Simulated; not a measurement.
Cell and atoms:

```
CELL_PARAMETERS angstrom
2.45600 0.00000 0.00000
0.00000 4.25400 0.00000
0.00000 0.00000 6.69600
ATOMIC_POSITIONS crystal
C 0.50000 0.66667 0.00000
C 0.00000 0.83333 0.00000
C 0.50000 0.16667 0.50000
C 0.00000 0.33333 0.50000
C 0.00000 0.66667 0.50000
C 0.50000 0.83333 0.50000
C 0.00000 0.16667 0.00000
C 0.50000 0.33333 0.00000
```

Question: What does this file describe?

Answer: The element is carbon. It belongs to space group Fmmm (No. 69) and has a face-centred orthorhombic lattice. The cell holds eight atoms. Around each C lie three C in a trigonal planar arrangement at 1.42 Å. The contacts within bonding distance build C layers parallel to (001).

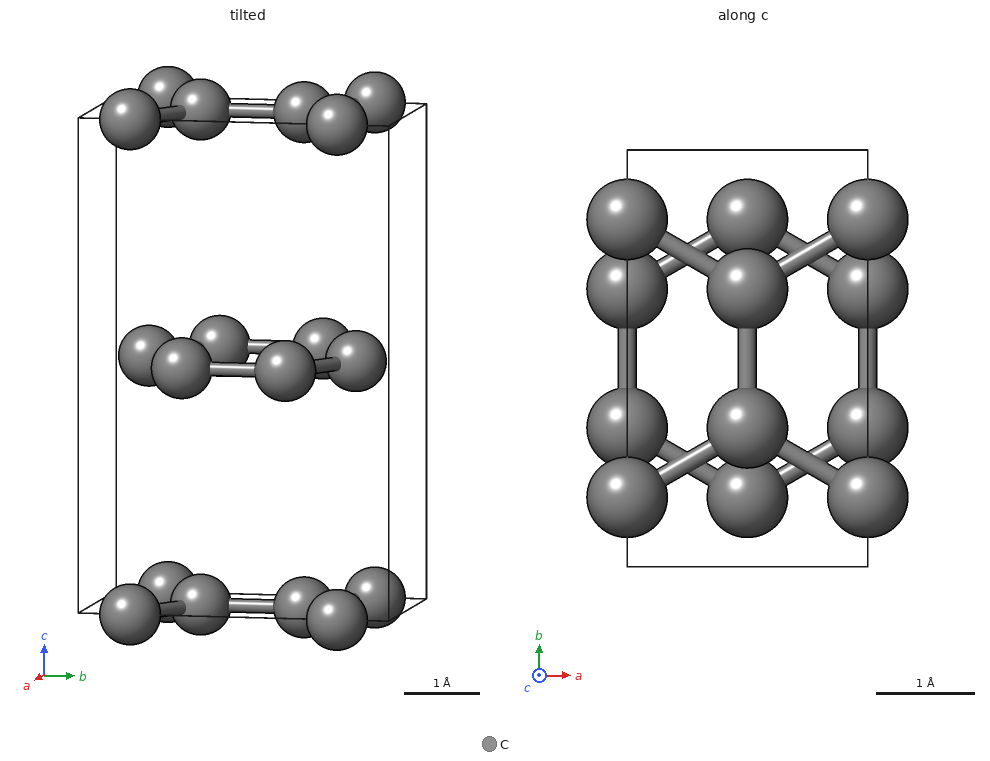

The structure above is drawn in ball-and-stick style and viewed slightly off an axis and along the c axis. Thin lines show the conventional unit cell, with boundary atoms drawn in all their periodic places. Colours: carbon grey.

Its origin is a structure as deposited in the Crystallography Open Database. Earlier steps of the study may have refined or changed the cell and positions. It went into a calculation with the program.

At this level of theory the cell isn't at rest (compressed, at 5 GPa), so its distances can differ from those at equilibrium, the more so the softer the solid.

The PBE single point behind this (2 atoms in its input) needed 4.2 s of wall time on 2 threads (processor not recorded). The program was a development build.
